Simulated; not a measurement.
# Run report: Al8Ni8H, geometry relaxation (part 1 of 3)

The run: geometry relaxation of Al8Ni8H (slab, 17 atoms in the cell). Method and program: DFT PBE+D3(BJ), scalar-relativistic, plane waves, PAW, no spin polarisation.

The structure derives from an entry of the Crystallography Open Database. The input holds or restrains some coordinates.

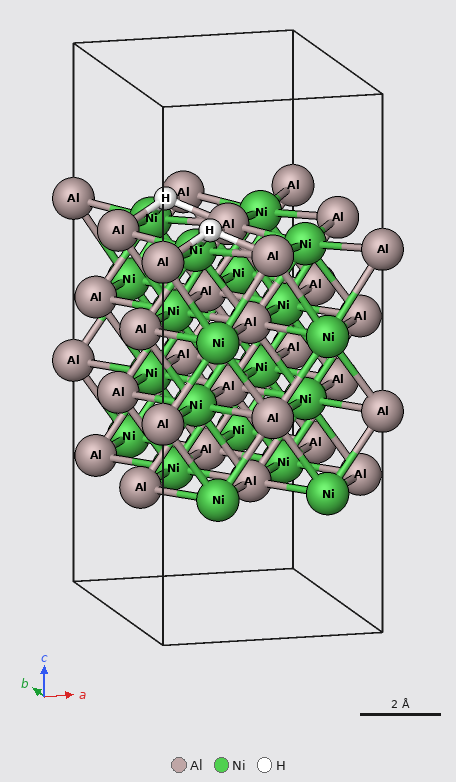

*The input geometry (ball-and-stick view of the 1 × 2 repeat of the cell, with the vacuum cut short, seen slightly off an axis). An atom can appear more than once, as a periodic image.*

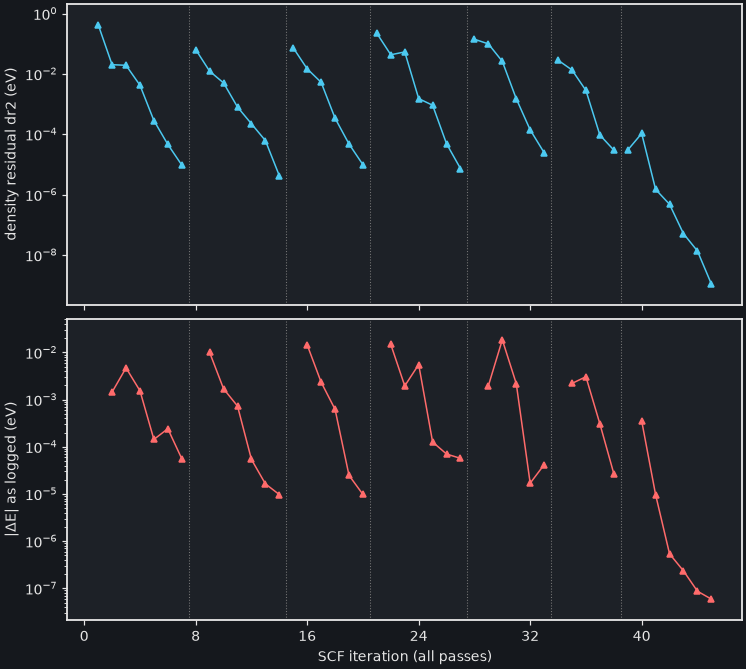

*Convergence of the self-consistent field: density residual dr2 and size of the energy change against the SCF iteration. The dotted lines part the SCF passes of the relaxation: geometry steps, rejected trials and re-solves on a re-selected basis.*

The 7 passes take 5 to 7 iterations each, 45 in all.

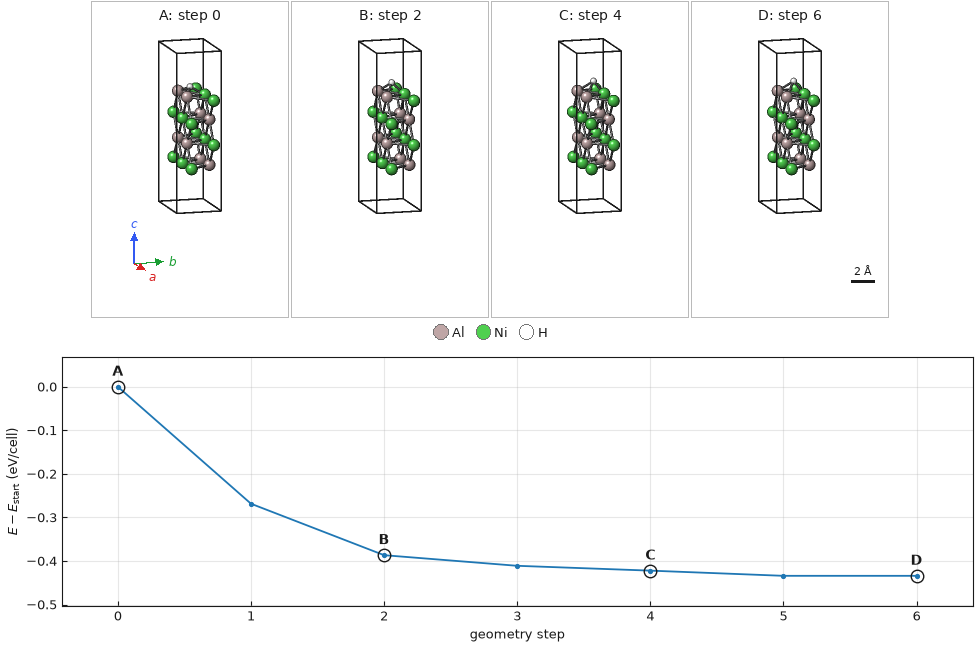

*Frames of the restrained relaxation (ball-and-stick view of the cell of the calculation, with the vacuum cut short (origin shifted), seen slightly off an axis) above the curves, on which the letters mark them (the first geometry is step 0 here and step 1 in the log).*

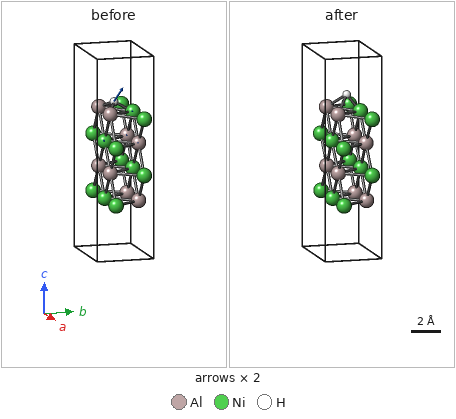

*Before (left) and after (right) the restrained relaxation, at one scale (ball-and-stick view of the cell of the calculation, with the vacuum cut short (origin shifted), seen slightly off an axis). The blue arrows give the displacements, magnified 2 times.*

H17 moves most: 0.58 Å. Largest moves by element: H 0.58 Å, Ni 0.08 Å, Al 0.04 Å. The lattice vectors keep their values. Among the contacts that change: Al13–H17 1.690 → 2.074 Å, Ni11–Al13 2.578 → 2.540 Å, Al5–Ni11 2.454 → 2.488 Å, Al10–Ni15 2.402 → 2.434 Å. Among the angles that change: Al13–H17–Al14 115.5° → 87.7°, Al13–H17–Ni15 99.6° → 84.2°. After 6 geometry steps the energy has fallen by 0.434 eV per cell of the calculation. The largest force component left free by the constraints goes from 1.4 to 0.024 eV/Å. (Atoms are counted from 1 in the order of the input.)

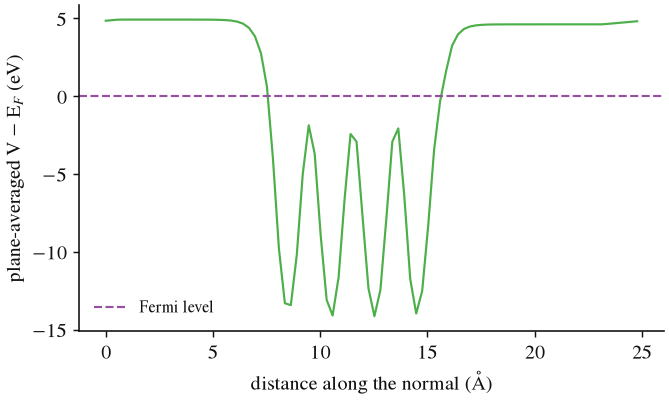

*Plane average of the electrostatic potential energy of an electron across the cell, from the Fermi level.*

The vacuum level lies 4.62 eV above the Fermi level on the upper side and 4.93 eV on the lower.

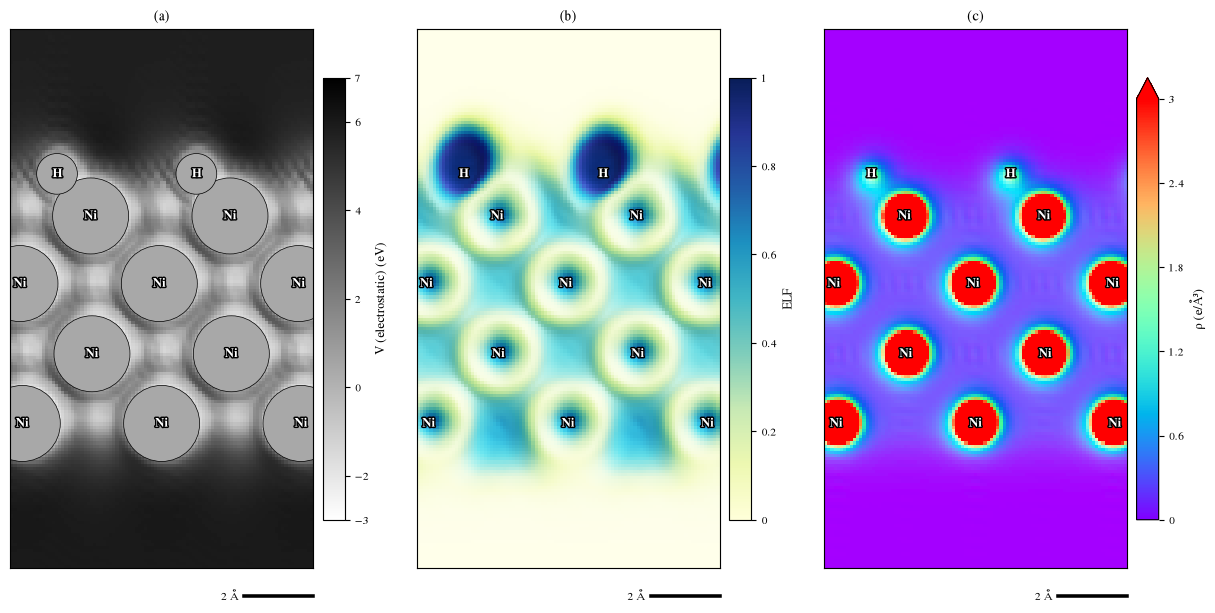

*(a) electrostatic potential energy of an electron; (b) ELF; (c) valence pseudo-density on the (100) plane of the calculation cell, a cut from vacuum to vacuum. Grey discs, where drawn, cover atomic cores.*

The section cuts through Ni and H sites. Ni–H (1.56 Å): ρ at the midpoint is about 1.2 e/Å³, with its minimum of 0.75 e/Å³ about 1.0 Å from Ni; the ELF climbs to about 1 towards the hydrogen, as it does in any bond to H. The density dies away to nearly zero in the vacuum. The strong features right at Ni lie inside the PAW spheres (semicore, d or f shells) and say nothing about bonding. The plotted fields are those of the smooth pseudo-waves, so they aren't physical inside the PAW spheres.

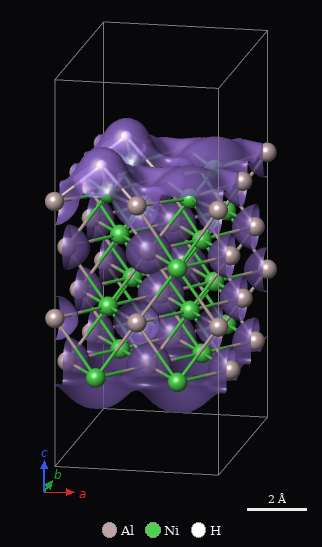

*Isosurface of the valence electron density at 0.2 e/Å³ (purple), seen slightly off an axis. Sticks mark near contacts.*

At this value the density is joined into sheets; it holds about 95 % of the electrons treated as valence (semicore included). On the grid the lowest density along these lines, outside the cores, is 0.75 e/Å³ (Ni–H, 1.56 Å), 0.23 e/Å³ (Al–H, 2.07 Å), 0.28 e/Å³ (Al–Ni, 2.40 Å) and 0.26 e/Å³ (Al–Ni, 2.45 Å).

The input that produced these results follows, with the program's output.

### Input file
```yaml
crystal:
  lattice:
    - [5.7148460082, 0.0, 0.0]
    - [0.0, 4.0410063658, 0.0]
    - [0.0, 0.0, 25.0615095488]
  atoms:
    - { symbol: Al, position: [0.0, 0.5, 0.3391655233] }
    - { symbol: Al, position: [0.5, 0.5, 0.3391655233] }
    - { symbol: Ni, position: [0.25, 0.0, 0.3391655233] }
    - { symbol: Ni, position: [0.75, 0.0, 0.3391655233] }
    - { symbol: Al, position: [0.0, 0.0, 0.4197872902] }
    - { symbol: Al, position: [0.5, 0.0, 0.4197872902] }
    - { symbol: Ni, position: [0.25, 0.5, 0.4197872902] }
    - { symbol: Ni, position: [0.75, 0.5, 0.4197872902] }
    - { symbol: Al, position: [0.0, 0.5, 0.5007267544] }
    - { symbol: Al, position: [0.5, 0.5, 0.5007267544] }
    - { symbol: Ni, position: [0.25, 0.0, 0.4993807271] }
    - { symbol: Ni, position: [0.75, 0.0, 0.4993807271] }
    - { symbol: Al, position: [0.0, 0.0, 0.5849992913] }
    - { symbol: Al, position: [0.5, 0.0, 0.5849992913] }
    - { symbol: Ni, position: [0.25, 0.5, 0.5777655621] }
    - { symbol: Ni, position: [0.75, 0.5, 0.5777655621] }
    - { symbol: H, position: [0.25, 0.1666666667, 0.6089403871] }
basis:
  ecutwfc: 420
kpoints:
  mp_grid: { grid: [5, 7, 1] }
hamiltonian:
  xc: pbe
  dispersion: d3bj
scf:
  occupations: { method: gaussian, width: 0.1 }
output:
  forces: true
  eigenvalues: true
  write_density: true
  write_potential: true
  elf: true
  volumetric_format: npy
relax:
  adjacent_minimum: "off"
  f_tol: 0.03
  max_steps: 70
  constraints: [{ sites: [0, 1, 2, 3, 4, 5, 6, 7] }]
efield:
  axis: 3
  dipole_correction: true
```

Launched with:
```bash
dft run input.yaml --threads 2 --pin off --max-ram 5120MiB --backend cpu --events-out ev --progress --plain --runs-dir out
```

### The program's output
```
Engine: dft, aarch64-unknown-linux-gnu
Pseudopotentials: kind: paw
Pseudopotential: Al, paw, valence charge 3, recommended cutoff 420 eV (normal), Al.paw
Pseudopotential: Ni, paw, valence charge 18, recommended cutoff 420 eV (normal), Ni.paw
Pseudopotential: H, paw, valence charge 1, recommended cutoff 420 eV (normal), H.paw
Functional definition: PBE
  parameter kappa = 0.804
  parameter beta = 0.06672455060314922
  exchange = pbe_x(kappa = kappa, mu = beta*pi^2/3)
  correlation = pbe_c(beta = beta)
Crystal: 17 atoms, lattice volume = 578.764 Å³
Basis set: ecut = 420 eV, 11373 PW (Γ), exchange–correlation on 80×60×360 points (8 copies of the dense FFT grid, shifted against one another)
Bands: 102, of which v1, the nominal top of the filled ones, is band 85 counted from 1 (84 counted from 0)
Symmetry: 2 space group operations
Space group: Pm (ITA 6), of the structure as read, at distance tolerance 8.3e-5 Å
k-points: 12 of 35 (time reversal used)
Non-local potential: Al, projectors of the file, l = 0: 2, l = 1: 2, l = 2: 1
Non-local potential: Ni, projectors of the file, l = 0: 3, l = 1: 2, l = 2: 3, l = 3: 1
Non-local potential: H, projectors of the file, l = 0: 2, l = 1: 1
PAW form: soft (Blöchl's): semilocal exchange-correlation on the pseudo side does not see the compensation charge
PAW one-centre angular grid: Al, 110 points (default); XC on 64 Gauss nodes
PAW one-centre angular grid: Ni, 590 points (default); XC on 64 Gauss nodes
PAW one-centre angular grid: H, 110 points (default); XC on 64 Gauss nodes
Initial density: superposition of atomic densities (neutral atoms: chi_scale 0, normalization atom), corrected by the library's trained network
Initial wavefunctions: pseudopotential atomic-orbital guess
Functional: x = pbe(κ = 0.804, μ = 0.2195149727645171), c = pbe(β = 0.06672455060314922)
SCF iter   1: F=—  HF=-51044.539948 eV  |F-HF|=—  |Δ(HF+E_count)|=         —  Δρ=4.53e-3  dr2=4.32e-1  ethr=1.77e-3  p=0.037 e·Å  D=1.15e-2 V/Å  ΔV_dip=-0.29 eV  dr2_dipole=1.25e-1  V_vac-E_F(+/−)=4.54/4.83 eV  ⟨swp⟩=10.8  Hψ=6223  notcnv=0  defer=12
efield: sawtooth ramp at fractional position 0.9241 (placed from the atoms, in the widest stretch of the axis that holds none; the zero of the levels goes with the place), width 0.1000; the density the first Hamiltonian is built on has a dipole p = 0.037 e·Å; the dipole correction subtracts the counter field D = 1.15e-2 V/Å, which shifts the + side's vacuum level by -0.29 eV against the − side's; the planar-averaged density in the ramp window peaks in size at 2.5e-5 e/Å³
preconditioner: auto → LDOS  [metal: Δε(μ)=0.009 eV  Ē_g=5.983 eV  σ=0.100 eV  W_gap=0.05  n_scr=114 (ndim 8)  ℏωp=15.8 eV  f_vac=0.605  D(μ)=10.25/eV (n_scr^D=50)  β→1.0]
SCF iter   2: F=—  HF=-51044.538509 eV  |F-HF|=—  |Δ(HF+E_count)|=   1.44e-3  Δρ=2.11e-3  dr2=2.02e-2  ethr=2.56e-4  p=0.051 e·Å  D=1.59e-2 V/Å  ΔV_dip=-0.40 eV  dr2_dipole=6.68e-4  V_vac-E_F(+/−)=4.51/4.91 eV  ⟨swp⟩=2.0  Hψ=1701  notcnv=0  defer=109
SCF iter   3: F=—  HF=-51044.543204 eV  |F-HF|=—  |Δ(HF+E_count)|=   4.69e-3  Δρ=2.15e-3  dr2=1.93e-2  ethr=1.20e-5  p=0.047 e·Å  D=1.47e-2 V/Å  ΔV_dip=-0.37 eV  dr2_dipole=7.19e-5  V_vac-E_F(+/−)=4.52/4.89 eV  ⟨swp⟩=3.0  Hψ=2624  notcnv=0  defer=109
SCF iter   4: F=—  HF=-51044.541661 eV  |F-HF|=—  |Δ(HF+E_count)|=   1.54e-3  Δρ=8.94e-4  dr2=4.22e-3  ethr=1.14e-5  p=0.049 e·Å  D=1.53e-2 V/Å  ΔV_dip=-0.38 eV  dr2_dipole=3.37e-4  V_vac-E_F(+/−)=4.53/4.91 eV  ⟨swp⟩=2.0  Hψ=1635  notcnv=0  defer=108
SCF iter   5: F=—  HF=-51044.541805 eV  |F-HF|=—  |Δ(HF+E_count)|=   1.43e-4  Δρ=2.16e-4  dr2=2.85e-4  ethr=2.50e-6  p=0.049 e·Å  D=1.53e-2 V/Å  ΔV_dip=-0.38 eV  dr2_dipole=7.56e-6  V_vac-E_F(+/−)=4.53/4.92 eV  ⟨swp⟩=1.9  Hψ=1424  notcnv=0  defer=108
SCF iter   6: F=—  HF=-51044.542045 eV  |F-HF|=—  |Δ(HF+E_count)|=   2.41e-4  Δρ=9.71e-5  dr2=4.60e-5  ethr=1.69e-7  p=0.049 e·Å  D=1.53e-2 V/Å  ΔV_dip=-0.38 eV  dr2_dipole=1.96e-6  V_vac-E_F(+/−)=4.54/4.92 eV  ⟨swp⟩=2.1  Hψ=1625  notcnv=0  defer=108
SCF iter   7: F=-51044.542120 eV  HF=-51044.542101 eV  |F-HF|=1.92e-5  |Δ(HF+E_count)|=   5.59e-5  Δρ=4.45e-5  dr2=9.56e-6  ethr=1.33e-8  p=0.049 e·Å  D=1.53e-2 V/Å  ΔV_dip=-0.38 eV  dr2_dipole=2.64e-7  V_vac-E_F(+/−)=4.54/4.92 eV  ⟨swp⟩=27.9  Hψ=14809  notcnv=0
SCF 1 converged in 7 iterations: F = -51044.542120 eV  dr2 = 9.56e-6
  greatest PAW one-centre occupation: 1.001 electrons in one spin orbital (limit 2), on the Ni atom at site 15 (counted from 0), in its partial waves of l = 1
relax step   1: F+E_penalty+E_count = -51044.54212039 eV  Δ(F+E_penalty+E_count) = +0.000e0 eV  max|allowed force component| = 1.446e0 eV/Å  Δτ_max = 0.0000 Å  (7 SCF iters, dr2 threshold 2.25e-5 eV, accepted)
Initial density: handed on by an earlier stage of this run
Initial wavefunctions: those handed on with the density
iter 1 solved again at ethr=4.06e-5 eV; its pass at ethr=3.10e-3 eV (dr2=6.86e-2 eV) is discarded
SCF iter   1: F=—  HF=-51044.823014 eV  |F-HF|=—  |Δ(HF+E_count)|=         —  Δρ=4.00e-3  dr2=6.39e-2  ethr=4.06e-5  p=0.049 e·Å  D=1.53e-2 V/Å  ΔV_dip=-0.38 eV  dr2_dipole=9.66e-5  V_vac-E_F(+/−)=4.54/4.92 eV  ⟨swp⟩=2.0  Hψ=4429  notcnv=0  defer=107
efield: sawtooth ramp at fractional position 0.9241 (handed on by an earlier solve), width 0.1000; the density the first Hamiltonian is built on has a dipole p = 0.049 e·Å; the dipole correction subtracts the counter field D = 1.53e-2 V/Å, which shifts the + side's vacuum level by -0.38 eV against the − side's; the planar-averaged density in the ramp window peaks in size at 5.9e-6 e/Å³
preconditioner: auto → LDOS  [metal: Δε(μ)=0.031 eV  Ē_g=5.998 eV  σ=0.100 eV  W_gap=0.17  n_scr=114 (ndim 8)  ℏωp=15.8 eV  f_vac=0.603  D(μ)=10.41/eV (n_scr^D=50)  β→1.0]
SCF iter   2: F=—  HF=-51044.813044 eV  |F-HF|=—  |Δ(HF+E_count)|=   9.97e-3  Δρ=1.30e-3  dr2=1.23e-2  ethr=3.78e-5  p=0.043 e·Å  D=1.35e-2 V/Å  ΔV_dip=-0.34 eV  dr2_dipole=3.05e-5  V_vac-E_F(+/−)=4.58/4.92 eV  ⟨swp⟩=2.5  Hψ=1798  notcnv=0  defer=107
SCF iter   3: F=—  HF=-51044.811350 eV  |F-HF|=—  |Δ(HF+E_count)|=   1.69e-3  Δρ=1.06e-3  dr2=5.02e-3  ethr=7.30e-6  p=0.046 e·Å  D=1.45e-2 V/Å  ΔV_dip=-0.36 eV  dr2_dipole=3.64e-6  V_vac-E_F(+/−)=4.56/4.92 eV  ⟨swp⟩=2.1  Hψ=2080  notcnv=0  defer=112
SCF iter   4: F=—  HF=-51044.810622 eV  |F-HF|=—  |Δ(HF+E_count)|=   7.28e-4  Δρ=3.76e-4  dr2=7.97e-4  ethr=2.97e-6  p=0.046 e·Å  D=1.44e-2 V/Å  ΔV_dip=-0.36 eV  dr2_dipole=1.05e-5  V_vac-E_F(+/−)=4.56/4.92 eV  ⟨swp⟩=2.2  Hψ=1766  notcnv=0  defer=112
SCF iter   5: F=—  HF=-51044.810568 eV  |F-HF|=—  |Δ(HF+E_count)|=   5.38e-5  Δρ=2.05e-4  dr2=2.22e-4  ethr=4.72e-7  p=0.046 e·Å  D=1.43e-2 V/Å  ΔV_dip=-0.36 eV  dr2_dipole=6.54e-6  V_vac-E_F(+/−)=4.56/4.92 eV  ⟨swp⟩=2.0  Hψ=1627  notcnv=0  defer=112
SCF iter   6: F=—  HF=-51044.810585 eV  |F-HF|=—  |Δ(HF+E_count)|=   1.64e-5  Δρ=1.22e-4  dr2=6.18e-5  ethr=5.92e-8  p=0.046 e·Å  D=1.43e-2 V/Å  ΔV_dip=-0.36 eV  dr2_dipole=2.19e-6  V_vac-E_F(+/−)=4.56/4.92 eV  ⟨swp⟩=23.8  Hψ=14415  notcnv=0
SCF iter   7: F=-51044.810600 eV  HF=-51044.810594 eV  |F-HF|=5.25e-6  |Δ(HF+E_count)|=   9.69e-6  Δρ=3.07e-5  dr2=4.24e-6  ethr=3.66e-8  p=0.046 e·Å  D=1.43e-2 V/Å  ΔV_dip=-0.36 eV  dr2_dipole=3.18e-7  V_vac-E_F(+/−)=4.56/4.92 eV  ⟨swp⟩=18.0  Hψ=13022  notcnv=0
SCF 2 converged in 7 iterations: F = -51044.810600 eV  dr2 = 4.24e-6
relax step   2: F+E_penalty+E_count = -51044.81059964 eV  Δ(F+E_penalty+E_count) = -2.685e-1 eV  max|allowed force component| = 7.953e-1 eV/Å  Δτ_max = 0.1906 Å  (7 SCF iters, dr2 threshold 1.00e-4 eV, accepted)
```

Cost: the PBE+D3(BJ) relaxation behind this (17 atoms in its input) took 7.9 min of wall time on 2 threads of Arm Neoverse V1, with a peak memory of 1.3 GiB. The host was shared, and the program was a development build.
